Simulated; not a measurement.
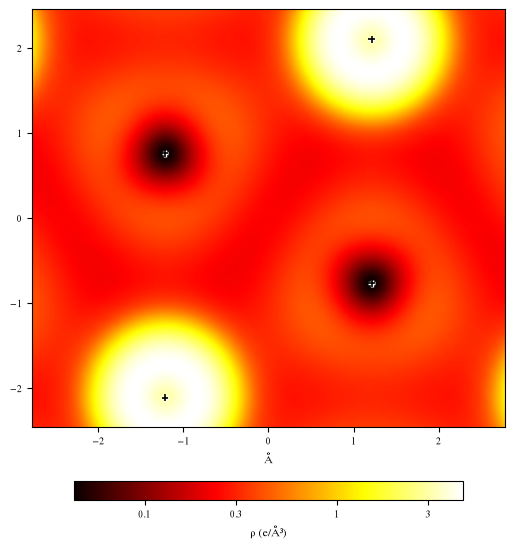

The valence electron density on a plane through atoms (crosses mark nuclei in the plane).

Level of theory: DFT PBEsol, scalar-relativistic, plane waves, PAW.

Candidates:
A. TaSi$_{2}$, a = 4.87 Å, b = 4.87 Å, c = 6.65 Å, α = 90.00°, β = 90.00°, γ = 120.00°. Space group P6₂22; changed on purpose from its base cell (volume × 1.06, shape and atoms relaxed); computed pressure about −10 GPa in this cell; computed without spin polarisation.
B. Au, a = 3.24 Å, b = 3.24 Å, c = 3.24 Å, α = 90.00°, β = 90.00°, γ = 90.00°. Space group Im-3m; a cell that goes back to a database of computed crystals (as listed there, or changed since), not necessarily the ambient phase; computed without spin polarisation.

> Which candidate gave the map?

Candidate A: TaSi$_{2}$ on the (001) plane of the conventional cell, which holds Ta and Si. Ta–Si (2.78 Å): ρ is about 0.31 e/Å³ halfway. Ta–Si (2.87 Å): the density is about 0.27 e/Å³ at the midpoint.

Wall times: PBEsol single point, 1.9 s on one thread of Arm Neoverse V1; PBEsol fixed-volume relaxation (9 atoms), 88 s on 2 threads of Arm Neoverse V2. This isn't a like-for-like benchmark. The hosts were shared, and the program was a development build.
